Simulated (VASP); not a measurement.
## Energy of BP along an even scaling of the cell

System: BP (P1, 2 atoms in the cell).
Method: Kohn-Sham DFT of a periodic cell, PBE, VASP PAW PBE potentials, recommended, no spin polarisation (VASP 6.6.1).

The 7 runs differ only in the geometry, by an even scaling of the cell at fixed fractional positions. The structure derives from an entry of the Crystallography Open Database.

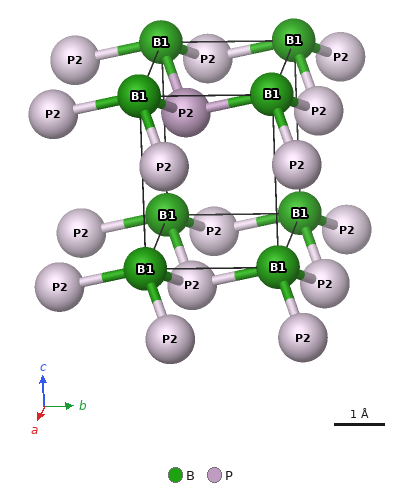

Figure 1. The structure of run 4 (ball-and-stick view of the cell of the calculation, set on other vectors, seen at an oblique angle; neighbours outside the cell are drawn fainter; atoms are numbered from 1 in the order of the input).

**INCAR of run 4**
```
PREC = Accurate
ENCUT = 520
EDIFF = 1E-7
ISMEAR = -1
SIGMA = 0.05
LREAL = F
LASPH = T
NELM = 80
ALGO = Normal
ISIF = 2
LWAVE = F
LCHARG = F
GGA = PE
NBANDS = 11
```

**KPOINTS of run 4**
```
Automatic mesh
0
Gamma
  12 8 11
```

**POSCAR of run 4**
```
BP
1.0
    0.1340824800      2.0075045800      1.9085595100
    2.7605366600     -0.4428524600      2.4854944500
    2.2123053900      2.0362082500      0.1053788100
B P
1 1
Direct
    0.9956595800      0.0021578700      0.9977945800
    0.7543404200      0.7478421300      0.7522054200
```

Command:
```bash
cat potpaw_PBE.64/B/POTCAR potpaw_PBE.64/P/POTCAR > POTCAR
mpirun -np 1 vasp_std > vasp.out
```

Lattice vectors (Å) and fractional positions of run 4:
```
   0.134082    2.007505    1.908560
   2.760537   -0.442852    2.485494
   2.212305    2.036208    0.105379
B   0.995660  0.002158  0.997795
P   0.754340  0.747842  0.752205
```

Run 6 has the same physical settings and fractional positions; its lattice vectors (Å) are:
```
   0.135847    2.033922    1.933675
   2.796864   -0.448680    2.518202
   2.241418    2.063004    0.106766
```

**Results, with one run withheld**

| run | volume per atom (Å³) | free energy per atom, from the lowest run given (meV) | pressure (GPa) |
| --- | --- | --- | --- |
| 1 | 10.513 | 237.16 | 42.84 |
| 2 | 10.736 | 181.15 | 37.33 |
| 3 | 10.960 | 132.51 | 32.29 |
| 4 | 11.184 | 90.62 | 27.66 |
| 5 | 11.408 | 54.92 | 23.43 |
| 6 | 11.631 | ? | ? |
| 7 | 11.855 | 0.00 | 16.01 |

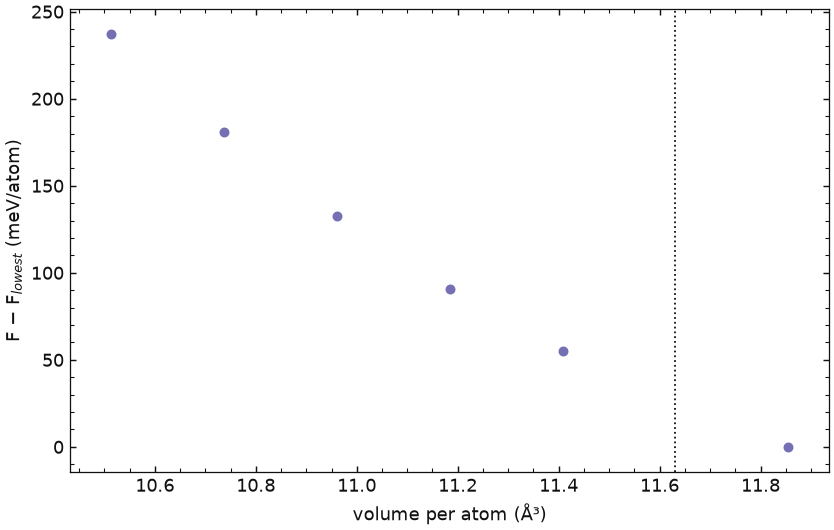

Figure 2. Free energy per atom of the runs given; the dotted line marks run 6.

What should run 6 give?

A cubic polynomial in V^(−2/3) (the Birch–Murnaghan form), fitted to the 6 runs given, misses them by at most 0.03 meV per atom. With x = V^(−2/3) − 0.20103 Å⁻², it reads F = 106.56 + 15223 x + 3.4441e+05 x² + 4.0753e+05 x³ (meV per atom). At run 6 it gives 24.99 meV per atom, and the run itself gives 24.87. The slope of the fit gives a pressure −dF/dV of 19.64 GPa there, and the run prints 19.55 GPa. The two needn't agree exactly: the fit is approximate, and the printed stress carries an error of its own. The fit has no minimum inside this range.

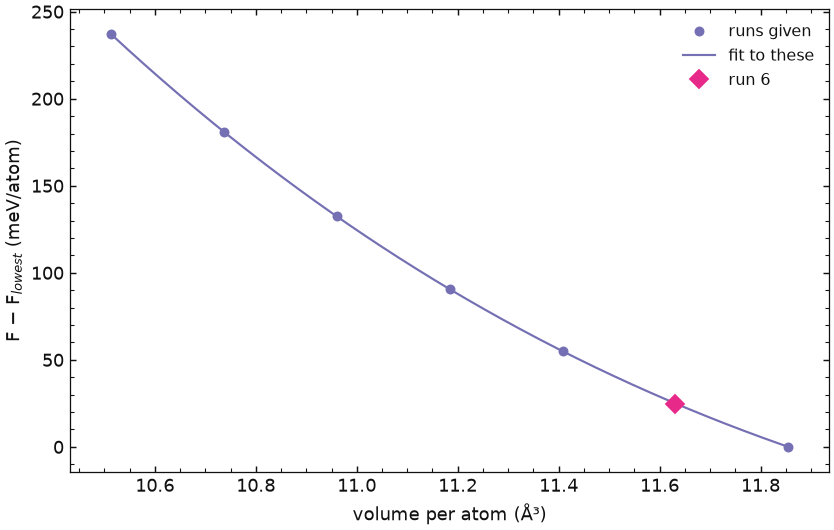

Figure 3. The fit and the withheld run.

**OSZICAR and lines of OUTCAR (run 6)**
```
N       E                     dE             d eps       ncg     rms          rms(c)
DAV:   1     0.110929357431E+02    0.11093E+02   -0.40455E+03 11676   0.659E+02
DAV:   2    -0.113582270668E+02   -0.22451E+02   -0.21270E+02 15145   0.110E+02
DAV:   3    -0.120160469218E+02   -0.65782E+00   -0.65326E+00 14738   0.165E+01
DAV:   4    -0.120186557023E+02   -0.26088E-02   -0.26084E-02 13513   0.123E+00
DAV:   5    -0.120186702600E+02   -0.14558E-04   -0.14558E-04 14630   0.909E-02    0.833E+00
DAV:   6    -0.111372092956E+02    0.88146E+00   -0.21167E+00 13579   0.631E+00    0.412E+00
DAV:   7    -0.110168119072E+02    0.12040E+00   -0.35799E-01 14362   0.323E+00    0.178E+00
DAV:   8    -0.110131750532E+02    0.36369E-02   -0.29740E-02 14099   0.105E+00    0.616E-01
DAV:   9    -0.110133074189E+02   -0.13237E-03   -0.16865E-03 13586   0.262E-01    0.851E-02
DAV:  10    -0.110133303764E+02   -0.22957E-04   -0.18242E-04 14154   0.809E-02    0.379E-02
DAV:  11    -0.110133400662E+02   -0.96898E-05   -0.22012E-05 13420   0.304E-02    0.668E-03
DAV:  12    -0.110133416188E+02   -0.15525E-05   -0.25424E-06 14746   0.103E-02    0.314E-03
DAV:  13    -0.110133416662E+02   -0.47402E-07   -0.25770E-07 14043   0.304E-03
   1 F= -.11013342E+02 E0= -.11011388E+02  d E =-.390774E-02
[... from OUTCAR:]
  free energy    TOTEN  =       -11.01334167 eV
  energy without entropy =      -11.00943393  energy(sigma->0) =      -11.01138780
 E-fermi :   7.6093     XC(G=0): -10.9329     alpha+bet :-14.2630
  free  energy   TOTEN  =       -11.0133416662 eV
  energy  without entropy=      -11.0094339261  energy(sigma->0) =      -11.01138780
```

Wall times with 2 atoms in the input: PBE single point, 38 s; PBE equation of state (6 runs), 36 to 46 s each. They ran on one MPI rank of Intel Xeon 6975P-C (Granite Rapids). This isn't a like-for-like benchmark. The hosts were shared with other jobs.
